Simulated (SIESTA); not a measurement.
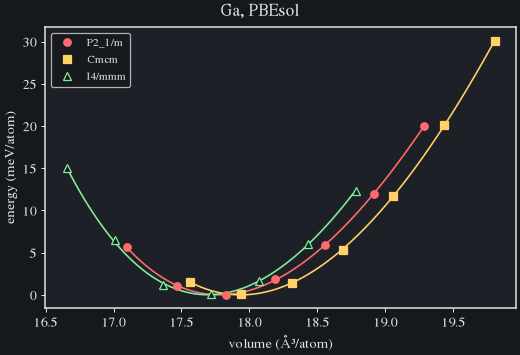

Plotted: energy against volume, with one curve for each structure, for Ga. Each energy curve has its own zero, so the curves don't rank the structures.

Computed with SIESTA 5.4.2: DFT in numerical atomic orbitals with pseudopotentials, no spin polarisation; energies at scaled volumes of the given cell, shape and fractions fixed, counted from the fit's minimum, third-order Birch-Murnaghan fit. Level: PBEsol.

- occupations: Fermi–Dirac
- smearing width: 0.05 eV
- potentials: PseudoDojo 0.4 standard, converted to PSML, two zetas on semicore shells

Settings that differ: P2_1/m: k mesh 10×8×7; Cmcm: k mesh 10×10×8; I4/mmm: k mesh 13×13×13.

Question: Order the curves by fitted equilibrium volume, smallest first.

Answer: I4/mmm 17.694, P2_1/m 17.778, Cmcm 17.936 Å³/atom.

Question: Order the curves by fitted bulk modulus, smallest first.

Answer: Cmcm 60.0, P2_1/m 62.4, I4/mmm 68.5 GPa.

Limits of the calculation: mulliken charges mean little with such far-reaching orbitals; the atomic fractions, and in a volume scan the shape, are frozen while scaling, which makes layered, chain and framework solids too stiff.

The computed values:

P2_1/m:
```csv
volume (Å³/atom),energy (meV/atom)
17.10,5.61
17.46,1.09
17.83,-0.01
18.19,1.84
18.55,5.94
18.92,11.94
19.28,19.98
```

Cmcm:
```csv
volume (Å³/atom),energy (meV/atom)
17.56,1.48
17.94,0.07
18.31,1.39
18.68,5.34
19.06,11.71
19.43,20.07
19.81,30.12
```

I4/mmm:
```csv
volume (Å³/atom),energy (meV/atom)
16.66,15.01
17.01,6.49
17.36,1.13
17.72,0.06
18.07,1.61
18.43,6.00
18.78,12.32
```

Wall times, where recorded: PBEsol single point (6 runs, 2 atoms), 5 to 5.7 min each; PBEsol equation of state (3 runs), 7.9 to 38 min each. They ran on one thread of Arm Neoverse V2 or Intel Xeon 6975P-C (Granite Rapids). Each time covers all that its run computed. The hosts were shared with other jobs.
